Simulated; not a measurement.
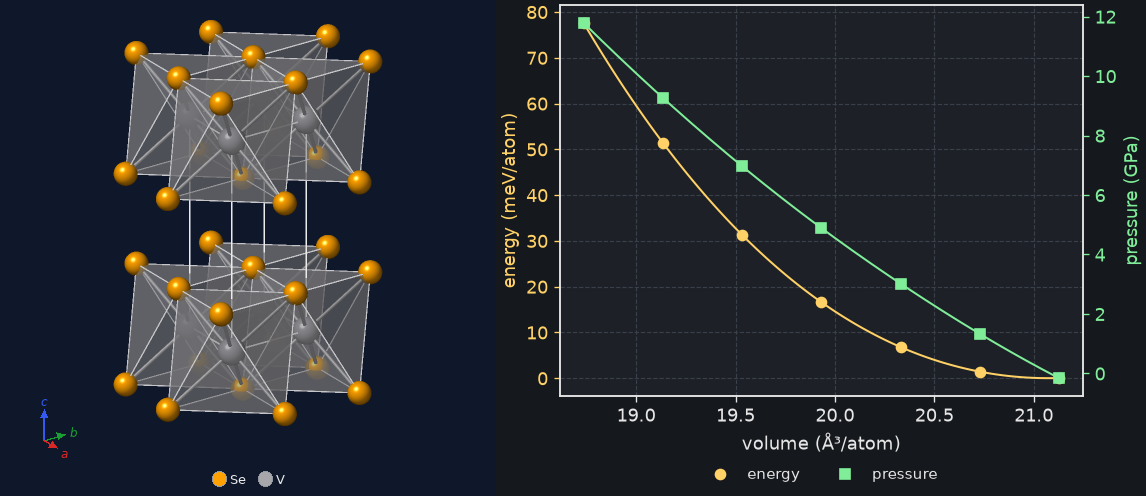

How it was computed, with an electronic-structure code: plane-wave DFT, collinear spins; energies at scaled volumes of the given cell, shape and fractions fixed, counted from the fit's minimum, third-order Birch-Murnaghan fit. Level: revPBE, collinear spin.

k mesh 9×9×5; occupations Fermi–Dirac; smearing width 0.05 eV; potentials built-in PAW; wave cutoff 420 eV; density cutoff 1680 eV.

Cell as given: a = 3.355 Å, b = 3.355 Å, c = 6.134 Å, α = 90.00°, β = 90.00°, γ = 120.00°; 3 atoms.

**Figure.** Energy and pressure against volume for VSe₂, space group P-3m1 (No. 164). The conventional cell is drawn beside the plot.

A third-order Birch–Murnaghan fit gives V0 = 21.07 Å³/atom, B0 = 77.6 GPa and B′ = 4.4. The energy falls from 77.60 meV/atom at volume 18.74 Å³/atom to 0.02 meV/atom at 21.13 Å³/atom. The pressure falls from 11.79 GPa at volume 18.74 Å³/atom to −0.16 GPa at 21.13 Å³/atom, and changes sign near 21.08 Å³/atom.

Note: the fit and the printed pressures may not fully agree, or the minimum may lie near the end of the range; the functional was run on potentials made for another functional; the atomic fractions, and in a volume scan the shape, are frozen while scaling, which makes layered, chain and framework solids too stiff.

Cost: the revPBE equation of state behind this (3 atoms in its input) took 29 s of wall time on 2 threads of Intel Xeon 6975P-C (Granite Rapids). The host was shared, so the time is rough. The program was a development build.
